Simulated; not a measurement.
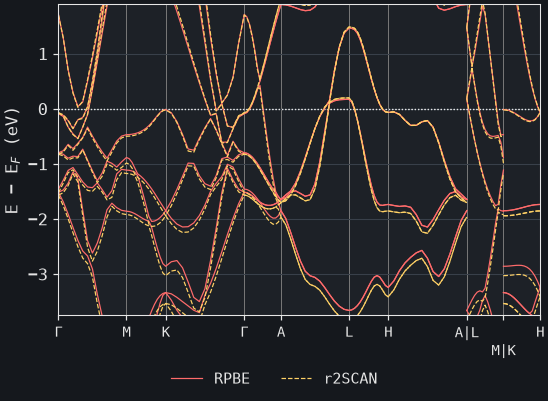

Band structures of hcp Tc, space group P6_3/mmc (No. 194), 2 atoms in the cell (a = 2.740 Å, c = 4.398 Å (hexagonal axes)), by two methods on the same cell. Each is counted from its own Fermi level.

> How do the methods compare?

Both give a metal. Levels within 1 eV of the Fermi level in either run differ by 0.02 eV on average and by 0.10 eV at most (between M and K). Filled levels 1 to 5 eV under it lie 0.14 eV higher on average in RPBE than in r2SCAN.

Settings. RPBE: built-in PAW earlier set, no spin polarisation, no spin-orbit coupling, 6×6×4 k mesh, 500 eV cutoff, Fermi-Dirac smearing of 0.05 eV. r2SCAN: built-in PAW earlier set, no spin polarisation, no spin-orbit coupling, 6×6×4 k mesh, 500 eV cutoff, Fermi-Dirac smearing of 0.05 eV.

Bands are joined in order of energy. The cell is at −1 GPa in r2SCAN and 8 GPa in RPBE. The k mesh is coarse, so the values aren't converged. The PAW data sets were made with another functional.

Wall time of the runs with 2 atoms in the input: RPBE band structure, 1.6 s; r2SCAN band structure, 2.7 s. They ran on 2 threads of Arm Neoverse V2. The times give a sense of scale, and aren't a controlled comparison. The hosts were shared, and the program was a development build.
